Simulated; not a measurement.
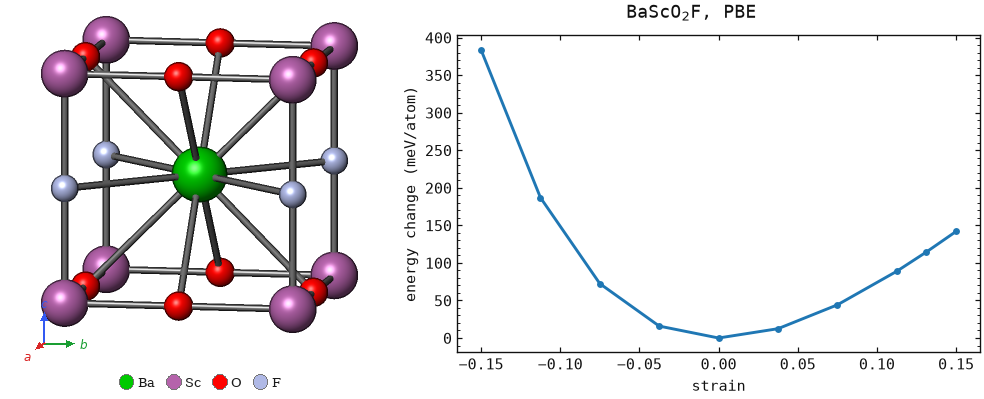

The picture above shows the energy change against strain for BaScO₂F, space group P4/mmm (No. 123). The cell is drawn beside the plot.

Structure:
```xyz
5
Lattice="4.1924 0.0000 0.0000 0.0000 4.1924 0.0000 0.0000 0.0000 4.1956" Properties=species:S:1:pos:R:3 pbc="T T T"
Ba    2.0962    2.0962    2.0978
Sc    0.0000    0.0000    0.0000
O     2.0962    0.0000    0.0000
O     0.0000    2.0962    0.0000
F     0.0000    0.0000    2.0978
```

How it was computed, with an electronic-structure code: homogeneous strain of a crystal along one Voigt pattern with engineering shear, fractional coordinates fixed, by plane-wave density functional theory with PAW datasets, free energies less that of the undisturbed cell, pressure positive in compression; scalar-relativistic. Level: PBE, no spin polarisation.

- wave cutoff: 420 eV
- k mesh: 6×6×6
- occupations: Gaussian
- smearing width: 0.05 eV
- k shift: (0, 0, 0) (mesh steps)
- start: relaxed
- strain pattern: (0, 0, 1, 0, 0, 0) (xx yy zz yz xz xy with engineering shear)

From this curve and the settings, what does the calculation give for the tensile stress summed over the strain pattern, pressure and gap on the k mesh at the same points?

The tensile stress summed over the strain pattern rises from −71.9 GPa at strain −0.1500 to 16.2 GPa at 0.1500, and changes sign near 0.000. The pressure falls from 32.3 GPa at strain −0.1500 to −8.8 GPa at 0.1500, and changes sign near 0.000. The gap on the k mesh stays open and runs from 3.410 eV at strain −0.1500 to 2.051 eV at 0.1500.

```csv
strain,tensile stress summed over the strain pattern (GPa),pressure (GPa),gap on the k mesh (eV)
-0.1500,-71.9,32.3,3.410
-0.1125,-43.7,20.1,3.395
-0.0750,-23.8,11.2,3.371
-0.0375,-9.8,4.7,3.271
0.0000,0.0,0.0,3.089
0.0375,6.8,-3.4,2.925
0.0750,11.3,-5.9,2.777
0.1125,14.3,-7.6,2.408
0.1312,15.4,-8.3,2.228
0.1500,16.2,-8.8,2.051
```

Run times: 10 of the runs behind this (PBE single point; inputs of 5 atoms) needed 2.1 to 3.3 s of wall time each (median 2.5 s), on one thread of Intel Xeon 6975P-C (Granite Rapids). Launch command: `dft run input.yaml --threads 1 --pin off --max-ram 2560MiB --backend cpu --events-out ev --progress --plain --runs-dir out`. The hosts were shared, and the program was a development build.
